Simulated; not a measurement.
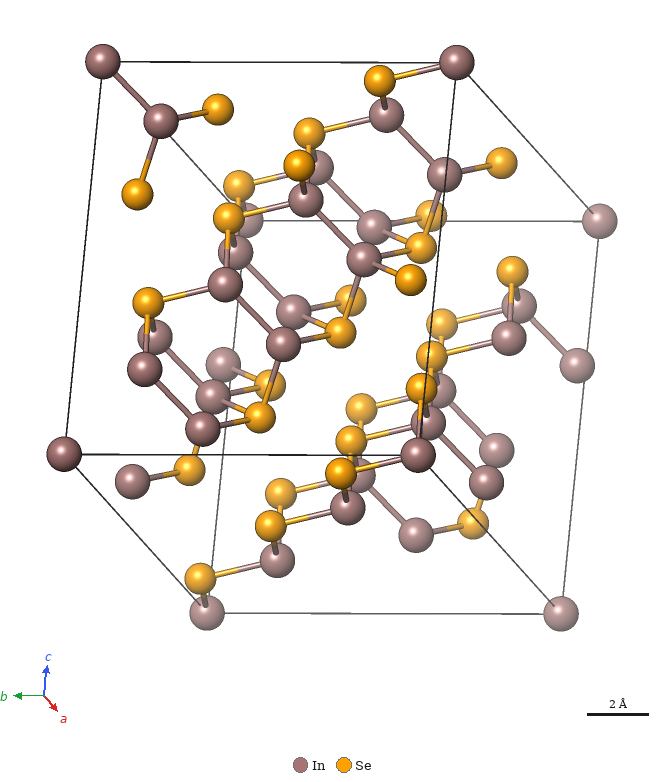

**Figure 1.** The structure (ball-and-stick view of the cell of the calculation, seen at an oblique angle).

Single-point calculation of InSe (part 1 of 2)

The run: single-point calculation of InSe (R3m, 48 atoms in the cell). Method and program: DFT PBE+D3(BJ), scalar-relativistic, plane waves, PAW, no spin polarisation.

The structure derives from an entry of the Crystallography Open Database.

### Log
```
Engine: dft, x86_64-unknown-linux-gnu
Pseudopotentials: kind: paw
Pseudopotential: In, paw, valence charge 13, recommended cutoff 420 eV (normal), In.paw
Pseudopotential: Se, paw, valence charge 16, recommended cutoff 420 eV (normal), Se.paw
Functional definition: PBE
  parameter kappa = 0.804
  parameter beta = 0.06672455060314922
  exchange = pbe_x(kappa = kappa, mu = beta*pi^2/3)
  correlation = pbe_c(beta = beta)
Crystal: 48 atoms, lattice volume = 1406.192 Å³
Basis set: ecut = 420 eV, 27443 PW (Γ), exchange–correlation on 160×160×180 points (8 copies of the dense FFT grid, shifted against one another)
Bands: 418, of which v1, the nominal top of the filled ones, is band 348 counted from 1 (347 counted from 0)
Symmetry: 24 space group operations
Space group: R3m (ITA 160), of the structure as read, at distance tolerance 1.1e-4 Å
k-points: 4 of 8 (time reversal used)
Non-local potential: In, projectors of the file, l = 0: 2, l = 1: 2, l = 2: 2, l = 3: 2
Non-local potential: Se, projectors of the file, l = 0: 2, l = 1: 2, l = 2: 3, l = 3: 1
PAW form: soft (Blöchl's): semilocal exchange-correlation on the pseudo side does not see the compensation charge
PAW one-centre angular grid: In, 590 points (default); XC on 64 Gauss nodes
PAW one-centre angular grid: Se, 590 points (default); XC on 64 Gauss nodes
Initial density: superposition of atomic densities (neutral atoms: chi_scale 0, normalization atom), corrected by the library's trained network
Initial wavefunctions: pseudopotential atomic-orbital guess
Functional: x = pbe(κ = 0.804, μ = 0.2195149727645171), c = pbe(β = 0.06672455060314922)
SCF iter   1: F=—  HF=-265645.008560 eV  |F-HF|=—  |Δ(HF+E_count)|=         —  Δρ=1.56e-3  dr2=8.59e-2  ethr=1.77e-3  ⟨swp⟩=6.0  Hψ=6452  notcnv=0  defer=7
preconditioner: auto → Resta (q_TF=auto, 2.427 Å⁻¹)  ε∞=3.3  [insulator: Δε(μ)=1.298 eV  Ē_g=13.832 eV  σ=0.020 eV  W_gap=1.00  n_scr=330 (ndim 8)  ℏωp=21.1 eV  f_vac=0.082  D(μ)=0.00/eV (n_scr^D=0)  ε∞_Penn≈3.3]
SCF iter   2: F=—  HF=-265644.986358 eV  |F-HF|=—  |Δ(HF+E_count)|=   2.22e-2  Δρ=6.19e-4  dr2=5.07e-3  ethr=1.23e-5  ⟨swp⟩=2.0  Hψ=2860  notcnv=0  defer=256
SCF iter   3: F=—  HF=-265644.987877 eV  |F-HF|=—  |Δ(HF+E_count)|=   1.52e-3  Δρ=3.29e-4  dr2=1.53e-3  ethr=7.28e-7  ⟨swp⟩=3.0  Hψ=2808  notcnv=0  defer=256
SCF iter   4: F=—  HF=-265644.989101 eV  |F-HF|=—  |Δ(HF+E_count)|=   1.22e-3  Δρ=6.14e-5  dr2=6.17e-5  ethr=2.20e-7  ⟨swp⟩=2.0  Hψ=1848  notcnv=0  defer=256
SCF iter   5: F=—  HF=-265644.989508 eV  |F-HF|=—  |Δ(HF+E_count)|=   4.07e-4  Δρ=2.05e-5  dr2=9.13e-6  ethr=8.87e-9  ⟨swp⟩=2.0  Hψ=2808  notcnv=0  defer=256
SCF iter   6: F=—  HF=-265644.989519 eV  |F-HF|=—  |Δ(HF+E_count)|=   1.17e-5  Δρ=7.03e-6  dr2=8.28e-7  ethr=1.31e-9  ⟨swp⟩=2.0  Hψ=2808  notcnv=0  defer=256
SCF iter   7: F=-265644.989521 eV  HF=-265644.989520 eV  |F-HF|=6.67e-8  |Δ(HF+E_count)|=   1.16e-6  Δρ=1.80e-6  dr2=4.57e-8  ethr=1.44e-11  ⟨swp⟩=14.8  Hψ=14497  notcnv=0
SCF 1 converged in 7 iterations: F = -265644.989521 eV  dr2 = 4.57e-8
  greatest PAW one-centre occupation: 1.000 electrons in one spin orbital (limit 2), on the Se atom at site 47 (counted from 0), in its partial waves of l = 2
```

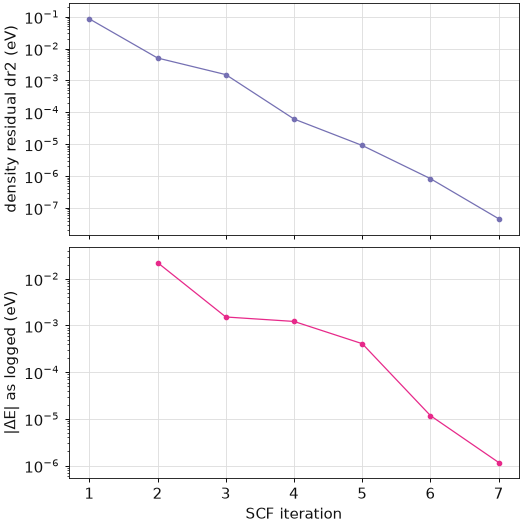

**Figure 2.** Convergence of the self-consistent field: density residual dr2 and size of the energy change against the SCF iteration. The residual falls at every step.

```
SCF converged after 7 iterations
Free energy (F): -265644.989521 eV
Harris-Foulkes:  -265644.989520 eV  (|F-HF|=6.67e-8)
Internal energy: -265644.989521 eV  (E = F + TS)
E sigma→0 (E₀):  -265644.989521 eV
Fermi energy:    7.825298 eV
--- Per-component energies (eV) ---
  E_band       = -10951.488350
  E_kinetic    = 8668.539970
  E_local      = -94494.997476  (includes V_loc(G=0)·N_el)
  E_nonlocal   = -5484.669713
  E_hartree    = 43561.396293
  E_xc         = -7663.752127
  E_vxc        = -4732.724346  (∫ρ·V_xc dr)
  E_paw        = -145592.172527  (= ΣΔE_a)
  E_vpaw       = -2030.429561  (= ΣTr[D̂ρ^β])
  E_aug_tail   = -0.013879  (compensation charges beyond the density's cutoff)
  E_ewald      = -64624.931466
  E_disp       = -14.388595  (pairwise vdW)
  E_smearing   = -0.000000  (= −TS)
  E_closure    = -0.000000  (closes the sum)
  Σ components = -265644.989521   (vs F -265644.989521, Δ=0.00e0)
--- Forces (eV/Å), atoms counted from 1 ---
  atom   1  In    -0.00085851     0.00049566    -0.00099951
  atom   2  In    -0.00085851     0.00049566    -0.00099951
  atom   3  In    -0.00085851     0.00049566    -0.00099951
  atom   4  In    -0.00085851     0.00049566    -0.00099951
  atom   5  In    -0.00085851     0.00049566    -0.00099951
  atom   6  In    -0.00085851     0.00049566    -0.00099951
  atom   7  In    -0.00085851     0.00049566    -0.00099951
  atom   8  In    -0.00085851     0.00049566    -0.00099951
  atom   9  In    -0.00085851     0.00049566    -0.00099951
  atom  10  In    -0.00085851     0.00049566    -0.00099951
  atom  11  In    -0.00085851     0.00049566    -0.00099951
  atom  12  In    -0.00085851     0.00049566    -0.00099951
  atom  13  In    -0.00027969     0.00016148     0.00073801
  atom  14  In    -0.00027969     0.00016148     0.00073801
  atom  15  In    -0.00027969     0.00016148     0.00073801
  atom  16  In    -0.00027969     0.00016148     0.00073801
  atom  17  In    -0.00027969     0.00016148     0.00073801
  atom  18  In    -0.00027969     0.00016148     0.00073801
  atom  19  In    -0.00027969     0.00016148     0.00073801
  atom  20  In    -0.00027969     0.00016148     0.00073801
  atom  21  In    -0.00027969     0.00016148     0.00073801
  atom  22  In    -0.00027969     0.00016148     0.00073801
  atom  23  In    -0.00027969     0.00016148     0.00073801
  atom  24  In    -0.00027969     0.00016148     0.00073801
  atom  25  Se     0.00118317    -0.00068310     0.00081148
  atom  26  Se     0.00118317    -0.00068310     0.00081148
  atom  27  Se     0.00118317    -0.00068310     0.00081148
  atom  28  Se     0.00118317    -0.00068310     0.00081148
  atom  29  Se     0.00118317    -0.00068310     0.00081148
  atom  30  Se     0.00118317    -0.00068310     0.00081148
  atom  31  Se     0.00118317    -0.00068310     0.00081148
  atom  32  Se     0.00118317    -0.00068310     0.00081148
  atom  33  Se     0.00118317    -0.00068310     0.00081148
  atom  34  Se     0.00118317    -0.00068310     0.00081148
  atom  35  Se     0.00118317    -0.00068310     0.00081148
  atom  36  Se     0.00118317    -0.00068310     0.00081148
  atom  37  Se    -0.00004510     0.00002604    -0.00054333
  atom  38  Se    -0.00004510     0.00002604    -0.00054333
  atom  39  Se    -0.00004510     0.00002604    -0.00054333
  atom  40  Se    -0.00004510     0.00002604    -0.00054333
  atom  41  Se    -0.00004510     0.00002604    -0.00054333
  atom  42  Se    -0.00004510     0.00002604    -0.00054333
  atom  43  Se    -0.00004510     0.00002604    -0.00054333
  atom  44  Se    -0.00004510     0.00002604    -0.00054333
  atom  45  Se    -0.00004510     0.00002604    -0.00054333
  atom  46  Se    -0.00004510     0.00002604    -0.00054333
  atom  47  Se    -0.00004510     0.00002604    -0.00054333
  atom  48  Se    -0.00004510     0.00002604    -0.00054333
  max |Σ_I F_I| component: 7.98e-5 eV/Å
--- Stress (GPa, compression-positive) ---
        0.000290       0.018604      -0.000093
        0.018604       0.021772       0.000054
       -0.000093       0.000054      -0.001853
  P = ⅓ Tr σ = 0.0067 GPa (0.067 kbar)
--- Band table (eV) ---
  k-point 0: bands = ["-40.1848", "-40.1848", "-40.1848", "-40.1848", "-40.1847", "-40.1847", "-40.1847", "-40.1847", "-40.1847", "-40.1847", ... 208 levels left out ..., "-7.0919", "-7.0919", "-7.0909", "-7.0909", "-7.0904", "-7.0904", "-7.0820", "-7.0820", "-7.0817", "-7.0817", "-6.9796", "-6.9796", "-6.9795", "-6.9795", "-6.9241", "-6.9241", "-6.9240", "-6.9240", "-6.9185", "-6.9185", "-6.9183", "-6.9183", "-5.8409", "-5.8409", "-5.8132", "-5.8132", "-5.5338", "-5.5338", "-5.5030",
      "-5.5030", "-5.1193", "-5.1193", "-5.0753", "-5.0753", "-5.0155", "-5.0155", "-4.9729", "-4.9729", "-4.9427", "-4.9427", "-4.8969", "-4.8969", "-4.8755", "-4.8755", "-4.8320", "-4.8320", "0.9887", "0.9887", "1.0556", "1.0556", "1.0875", "1.0875", "1.2087", "1.2087", "1.2361", "1.2361", "1.3042", "1.3042", "1.7477", "1.7477", "1.8753", "1.8753", "1.9532", "1.9532", "2.1253", "2.1253", "3.0824", "3.0824", "3.1888",
      "3.1888", "3.6586", "3.6586", "3.8216", "3.8216", "3.8288", "3.8288", "4.0250", "4.0250", "4.1770", "4.1770", "4.2382", "4.2382", "4.3224", "4.3224", "4.3580", "4.3580", "4.3975", "4.3975", "4.4389", "4.4389", "4.5306", "4.5306", "4.5787", "4.5787", "4.6073", "4.6073", "4.7531", "4.7531", "4.9575", "4.9575", "5.0048", "5.0048", "5.0095", "5.0095", "5.1233", "5.1233", "5.2201", "5.2201", "5.4129",
      "5.4129", "5.4228", "5.4228", "5.5200", "5.5200", "5.7033", "5.7033", "5.7191", "5.7191", "5.8003", "5.8003", "5.8068", "5.8068", "5.8394", "5.8394", "6.1092", "6.1092", "6.5661", "6.5661", "6.7998", "6.7998", "8.8371", "8.8371", "8.9502", "8.9502", "9.0079", "9.0079", "9.1467", "9.1467", "9.2735", "9.2735", "9.3482", "9.3482", "9.3635", "9.3635", "9.3841", "9.3841", "9.5281", "9.5281", "9.6762",
      "9.6762", "9.9938", "9.9938", "10.0117", "10.0117", "10.6355", "10.6355", "10.8274", "10.8274", "10.9193", "10.9193", "10.9454", "10.9454", "10.9915", "10.9915", "11.0379", "11.0379", "11.3234", "11.3234", "11.4411", "11.4411", "11.4560", "11.4560", "11.5254", "11.5254", "11.5471", "11.5471", "11.6286", "11.6286", "11.6537", "11.6537", "11.6998", "11.6998", "11.7572", "11.7572", "11.8984", "11.8984", "11.9011", "11.9011", "11.9559",
      "11.9559", "12.9967", "12.9967", "13.0063", "13.0063", "13.0095", "13.0095", "13.1384", "13.1384", "13.3634", "13.3634"]
  k-point 1: bands = ["-40.1848", "-40.1848", "-40.1847", "-40.1847", "-40.1847", "-40.1847", "-40.1847", "-40.1847", "-40.1847", "-40.1847", ... 208 levels left out ..., "-7.0945", "-7.0940", "-7.0866", "-7.0866", "-7.0864", "-7.0864", "-7.0862", "-7.0862", "-7.0810", "-7.0808", "-6.9977", "-6.9975", "-6.9481", "-6.9481", "-6.9479", "-6.9479", "-6.9202", "-6.9200", "-6.9166", "-6.9166", "-6.9155", "-6.9153", "-6.0110", "-5.8938", "-5.7144", "-5.5848", "-5.5195", "-5.5195", "-5.4384",
      "-5.4384", "-5.2731", "-5.2731", "-5.1850", "-5.1850", "-5.0315", "-4.9901", "-4.9901", "-4.9586", "-4.9321", "-4.8957", "-4.8639", "-4.8524", "-4.8524", "-4.8426", "-4.8209", "-4.7736", "0.9225", "0.9225", "0.9841", "1.0285", "1.0847", "1.0910", "1.1805", "1.2995", "1.2995", "1.3166", "1.3166", "1.3672", "1.6725", "1.6725", "1.7116", "1.8121", "1.9285", "2.0298", "2.5683", "2.5683", "2.7589", "2.7589", "3.0464",
      "3.4940", "3.6926", "3.7158", "3.7158", "3.7579", "3.7729", "3.8383", "3.8878", "3.8878", "3.9839", "4.0303", "4.0303", "4.0547", "4.0675", "4.2167", "4.4004", "4.4094", "4.5452", "4.5452", "4.6189", "4.6960", "4.7428", "4.7869", "4.7907", "4.7907", "4.8213", "4.8213", "4.8416", "4.8855", "4.8855", "4.8922", "4.8922", "4.9045", "5.0089", "5.0089", "5.0995", "5.1523", "5.1656", "5.1656", "5.2140",
      "5.2140", "5.4979", "5.4979", "5.5003", "5.5880", "5.5929", "5.5929", "5.6314", "5.6838", "5.6845", "5.6864", "5.7695", "5.8042", "5.9069", "6.0274", "6.1702", "6.3311", "6.3311", "6.5049", "6.5049", "7.1388", "8.7062", "8.7080", "8.7080", "8.9092", "8.9092", "8.9451", "9.0791", "9.1296", "9.2318", "9.3093", "9.3153", "9.3481", "9.3481", "9.5656", "9.5864", "9.5864", "9.6948", "9.7745", "9.7745",
      "9.8175", "9.8947", "9.8947", "10.1356", "10.1985", "10.2196", "10.6153", "10.6650", "10.7350", "10.7350", "10.7672", "10.7672", "10.8144", "10.9170", "11.0624", "11.1637", "11.1637", "11.1852", "11.1852", "11.4651", "11.5854", "11.5987", "11.6024", "11.6024", "11.6091", "11.6717", "11.6967", "11.6967", "11.7141", "11.7741", "11.7741", "11.8252", "11.8252", "11.8499", "11.8499", "11.8774", "11.9262", "12.1521", "12.1979", "12.2063",
      "12.3689", "12.4143", "12.5133", "12.5133", "12.6800", "12.7602", "12.7602", "12.8307", "12.9349", "13.2879", "13.3843"]
```

The PBE+D3(BJ) single point behind this (48 atoms in its input) took 68 s (wall time) on 8 threads of Intel Xeon at 2.7 GHz, with a peak memory of 9.6 GiB. The command was `dft run input.yaml --threads 8 --pin off --max-ram 22528MiB --backend cpu --events-out ev --progress --plain --runs-dir out`. The host was shared, and the program was a development build.
